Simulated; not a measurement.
Read the following structure.

```yaml
crystal:
  lattice:
    - [3.00408, 0.00000, 0.00000]
    - [0.00000, 3.00408, 0.00000]
    - [0.00000, 0.00000, 18.02451]
  atoms:
    - { symbol: Al, position: [0.00000, 0.50000, 0.37501] }
    - { symbol: Al, position: [0.00000, 0.50000, 0.20834] }
    - { symbol: Al, position: [0.00000, 0.50000, 0.04168] }
    - { symbol: Ru, position: [0.50000, 0.00000, 0.45834] }
    - { symbol: Ru, position: [0.50000, 0.00000, 0.29168] }
    - { symbol: Ru, position: [0.50000, 0.00000, 0.12501] }
    - { symbol: Al, position: [0.00000, 0.00000, 0.87501] }
    - { symbol: Al, position: [0.00000, 0.00000, 0.70834] }
    - { symbol: Al, position: [0.00000, 0.00000, 0.54168] }
    - { symbol: Ru, position: [0.50000, 0.50000, 0.95834] }
    - { symbol: Ru, position: [0.50000, 0.50000, 0.79167] }
    - { symbol: Ru, position: [0.50000, 0.50000, 0.62501] }
```

Interpret the file: composition, symmetry and coordination.

Answer. The stoichiometry is AlRu. Space group Amm2 (No. 38), lattice base-centred orthorhombic. One cell contains 6 Al, 6 Ru, 12 atoms in all. Al takes three kinds of site: 2a with eight Ru in a cubic arrangement at 2.60 Å; 2a with eight Ru in a cubic arrangement at 2.60 Å; 2a with six Ru at 2.12 to 2.60 Å. Ru takes three kinds of site: 2b with six Al at 2.12 to 2.60 Å; 2b with eight Al in a cubic arrangement at 2.60 Å; 2b with eight Al in a cubic arrangement at 2.60 Å. Some metal-metal contacts may not be counted. The bonds build a three-dimensional framework.

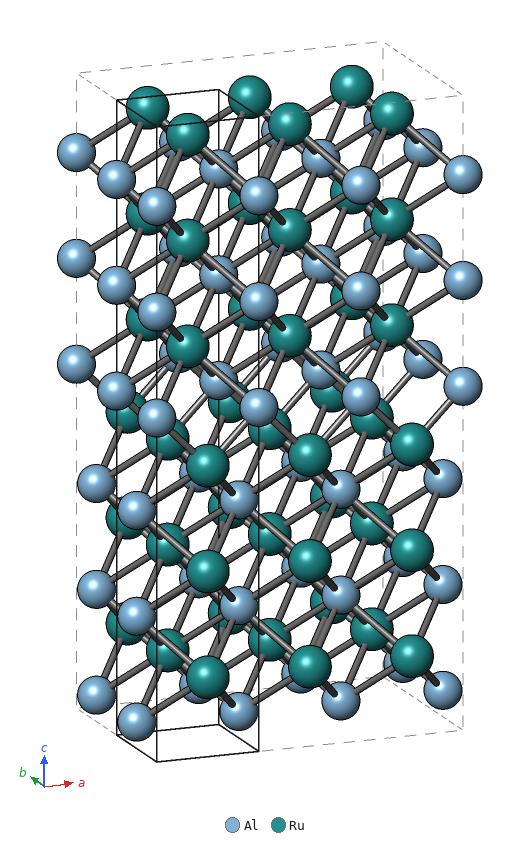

View slightly off an axis, drawn as a ball-and-stick model. One conventional unit cell is drawn solid; the view covers 3×2×1 cells.

Origin of the cell: a structure as deposited in the Crystallography Open Database. The cell was then strained or its atoms displaced on purpose. It was run through an electronic-structure code as a DFT input.

At this level of theory the cell isn't at rest (compressed, at 11 GPa and forces up to 6.4 eV/Å), so its distances can differ from those at equilibrium, the more so the softer the solid.

Timing: the PBE single point behind this (6 atoms in its input) took 68 s (wall time) on 2 threads of Arm Neoverse V2, with a peak memory of 1.6 GiB. The command was `dft run input.yaml --threads 2 --pin off --max-ram 5120MiB --backend cpu --events-out ev --progress --plain --runs-dir out`. The host was shared, and the program was a development build.
